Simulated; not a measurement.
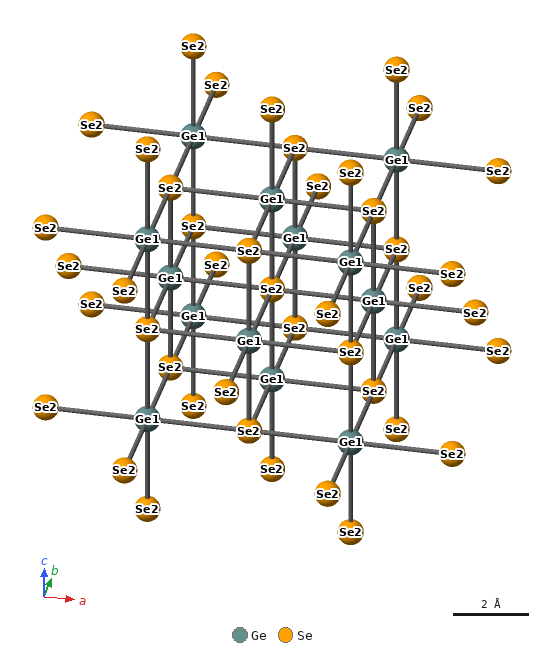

This is a symmetric starting cell of GeSe. Style: ball-and-stick. Shown: the conventional cell (4 times the calculation's cell), from a free direction. Lengths and directions refer to the drawn axes.

All numbers below come from DFT r2SCAN, scalar-relativistic, plane waves, PAW. (plane-wave cutoff 500 eV; k-point mesh 14 × 14 × 14; occupations gaussian; smearing width 0.1 eV; no spin polarisation)

Change: All lengths are scaled by −1.7 % (volume −5.0 %), the atoms keeping their fractional coordinates. No relaxation follows. The starting cell wasn't computed here and needn't be at equilibrium, so the pressure needn't be due to the change alone.

Q: What is the effect?

A: Some distances before and after: Ge–Se 2.808 → 2.761 Å. The space group stays Fm-3m (No. 225). The pressure is 3.7 GPa (not all of it need come from the change, since the unchanged cell can be under pressure at this level too). All forces vanish by symmetry.

Drawn alike, the variant:

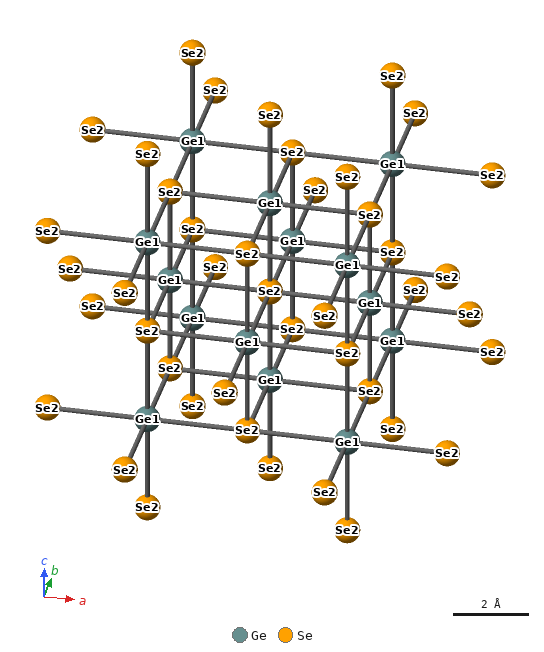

The r2SCAN single point behind this (2 atoms in its input) took 16 s of wall time on one thread (processor not recorded). Command: `dft run input.yaml --threads 1 --pin off --max-ram 1331MiB --backend cpu --events-out ev --progress --plain --runs-dir out`. The program was a development build.
